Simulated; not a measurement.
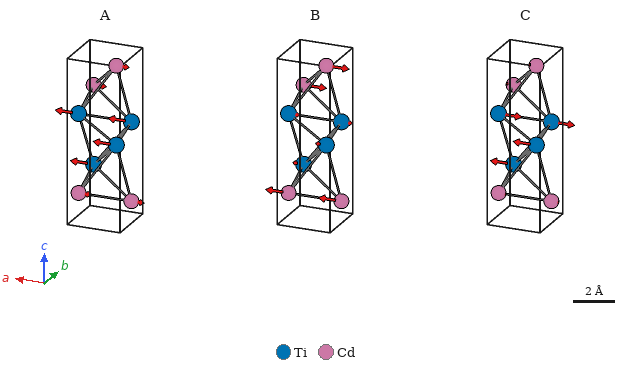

Modes of solid TiCd, space group P4/nmm (No. 129), at the zone centre (one member of each degenerate set). Displacements are drawn as red arrows; their common scale and sign are arbitrary. A ball-and-stick model of the cell of the calculation, seen from a free direction.

Computed with DFT LDA, scalar-relativistic, plane waves, PAW.

The frequencies depend somewhat on the k-mesh and the smearing.

Question: Give the symmetry species and the selection rules of each.

Answer: A is E_u, infrared-active by symmetry (107 cm⁻¹). B is E_g, Raman-active by symmetry (67 cm⁻¹). C is E_g, Raman-active by symmetry (176 cm⁻¹). The crystal has a centre of inversion, so no mode is both. In a metal the free carriers screen the infrared response.

Timing: a run of the LDA phonon calculation behind this took 99 s (wall time) on one thread of AMD EPYC 9R45 (Zen 5), with a peak memory of 2.1 GiB. The host was shared, and the program was a development build.
